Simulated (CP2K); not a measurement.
## K$_{2}$Te: 6 runs along one coordinate

System: K$_{2}$Te (3 atoms in the cell).
Method: Kohn-Sham DFT of a periodic cell, PBE, GTH-PBE with UZH-TZVP basis, no spin polarisation (CP2K 2026.2).

The 6 runs differ only in the geometry, by an even scaling of the cell at fixed fractional positions. The structure derives from an entry of the Crystallography Open Database.

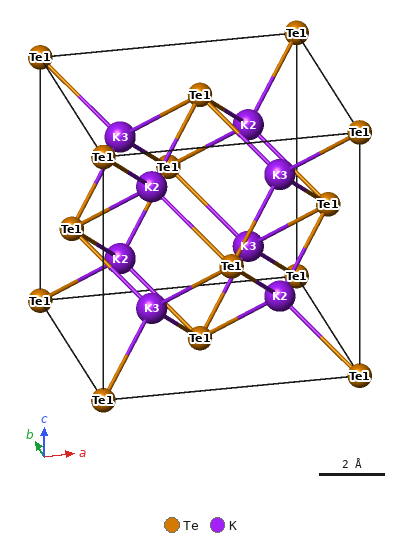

Figure 1. The structure of run 4 (ball-and-stick view of the cell 4 times as large as that of the calculation, set on its symmetry axes, seen at an oblique angle; atoms are numbered from 1 in the order of the input).

## Input of run 4
```
&GLOBAL
  PROJECT k2te_eos
  RUN_TYPE ENERGY_FORCE
  PRINT_LEVEL LOW
&END GLOBAL
&FORCE_EVAL
  METHOD QS
  STRESS_TENSOR ANALYTICAL
  &DFT
    BASIS_SET_FILE_NAME BASIS_MOLOPT_UZH
    POTENTIAL_FILE_NAME POTENTIAL_UZH
    WFN_RESTART_FILE_NAME previous-RESTART.kp
    &MGRID
      CUTOFF 450
      REL_CUTOFF 60
      NGRIDS 4
    &END MGRID
    &QS
      METHOD GPW
      EPS_DEFAULT 1.0E-10
    &END QS
    &KPOINTS
      SCHEME MONKHORST-PACK 6 6 6
      GAMMA_CENTERED T
      SYMMETRY T
      SYMMETRY_BACKEND SPGLIB
    &END KPOINTS
    &SCF
      SCF_GUESS RESTART
      EPS_SCF 1.0E-6
      MAX_SCF 100
      ADDED_MOS 12
      CHOLESKY OFF
      EPS_EIGVAL 1.0E-7
      &DIAGONALIZATION ON
        ALGORITHM STANDARD
      &END DIAGONALIZATION
      &MIXING ON
        METHOD BROYDEN_MIXING
        ALPHA 0.4
        BETA 1.5
        NBUFFER 8
      &END MIXING
      &SMEAR ON
        METHOD FERMI_DIRAC
        ELECTRONIC_TEMPERATURE [K] 580.226
      &END SMEAR
    &END SCF
    &XC
      &XC_FUNCTIONAL PBE
      &END XC_FUNCTIONAL
    &END XC
    &PRINT
      &KPOINTS ON
      &END KPOINTS
      &MULLIKEN ON
      &END MULLIKEN
      &MO ON
        ENERGIES T
        OCCUPATION_NUMBERS T
        &EACH
          QS_SCF 0
        &END EACH
        ADD_LAST NUMERIC
      &END MO
    &END PRINT
  &END DFT
  &SUBSYS
    &CELL
      ABC 5.8025099933 5.8025099933 5.8025099933
      ALPHA_BETA_GAMMA 60.0000000002 60.0000000003 60.0000000004
      PERIODIC XYZ
    &END CELL
    &COORD
      SCALED
      Te  0.0000000000 0.0000000000 0.0000000000
      K   0.7500000000 0.7500000000 0.7500000000
      K   0.2500000000 0.2500000000 0.2500000000
    &END COORD
    &KIND Te
      BASIS_SET TZVP-MOLOPT-PBE-GTH-q6
      POTENTIAL GTH-PBE-q6
    &END KIND
    &KIND K
      BASIS_SET TZVP-MOLOPT-PBE-GTH-q9
      POTENTIAL GTH-PBE-q9
    &END KIND
    &PRINT
      &ATOMIC_COORDINATES ON
      &END ATOMIC_COORDINATES
      &CELL ON
      &END CELL
      &SYMMETRY ON
      &END SYMMETRY
    &END PRINT
  &END SUBSYS
  &PRINT
    &FORCES ON
    &END FORCES
    &STRESS_TENSOR ON
    &END STRESS_TENSOR
  &END PRINT
&END FORCE_EVAL
```

Command:
```bash
OMP_NUM_THREADS=1 cp2k.psmp -i k2te_eos.inp -o k2te_eos.out
```

Lattice vectors (Å) and fractional positions of run 4:
```
   5.802510    0.000000    0.000000
   2.901255    5.025121    0.000000
   2.901255    1.675040    4.737730
Te  0.000000  0.000000  0.000000
K   0.750000  0.750000  0.750000
K   0.250000  0.250000  0.250000
```

Run 3 has the same physical settings and fractional positions; its lattice vectors (Å) are:
```
   5.725647    0.000000    0.000000
   2.862823    4.958555    0.000000
   2.862823    1.652852    4.674971
```

## Results, with one run withheld

```tsv
run	volume per atom (Å³)	free energy per atom, from the lowest run given (meV)	pressure (GPa)	gap on the mesh (eV)
1	42.436	19.47	1.57	2.34
2	43.339	11.77	1.17	2.29
3	44.242	?	?	?
4	46.048	0.46	0.21	2.15
5	46.951	0.00	−0.05	2.11
6	47.854	0.93	−0.28	2.06
```

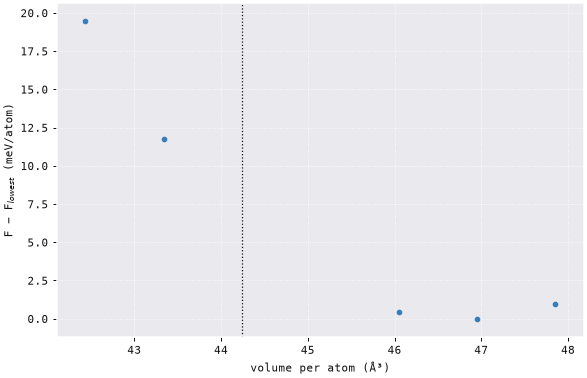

Figure 2. Free energy per atom of the runs given; the dotted line marks run 3.

Fit the runs given and predict run 3.

A cubic polynomial in V^(−2/3) (the Birch–Murnaghan form), fitted to the 5 runs given, misses them by under 0.01 meV per atom. With x = V^(−2/3) − 0.07876 Å⁻², it reads F = 2.1678 + 2522.2 x + 7.2781e+05 x² + 1.3203e+06 x³ (meV per atom). At run 3 it gives 6.17 meV per atom, and the run itself gives 6.16. The slope of the fit gives a pressure −dF/dV of 0.82 GPa there, and the run prints 0.82 GPa. The fit has its minimum at 46.785 Å³ per atom, where V d²F/dV² gives 13 GPa: the bulk modulus at this level, since symmetry fixes the shape and the positions. The gap on the mesh goes, without turning, from 2.34 eV in run 1 to 2.06 eV in run 6; run 3 has 2.24 eV. These are gaps of this functional on this mesh, which can miss the band edges; they aren't the measured gap.

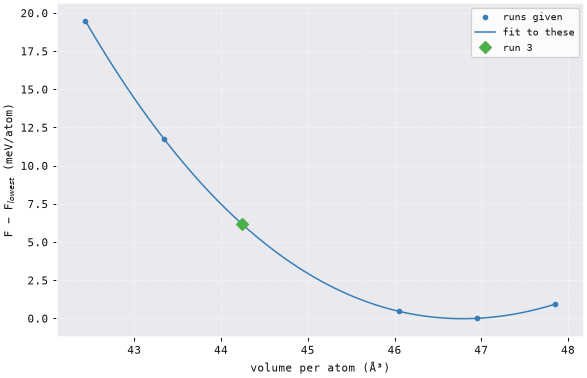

Figure 3. The fit and the withheld run.

## Some lines of the output (run 3)
```
[...]
 CELL| Volume [angstrom^3]:                                           132.726792
 CELL_REF| Volume [angstrom^3]:                                       132.726792
                        Smear method:                                FERMI_DIRAC
  Step     Update method      Time    Convergence         Total energy    Change
  Fermi energy:                                                 0.08973367927518
  Total energy:                                               -64.81631405814578
  Total energy (extrapolated to T->0):                        -64.81631405814477
 MO| E(Fermi):            0.089734 a.u.          2.441778 eV
```

Run times: 6 timed runs behind this (PBE single point; inputs of 3 atoms) took 29 to 38 s of wall time each (median 31 s), on one thread of Arm Neoverse V2. The hosts were shared, so the times are rough.
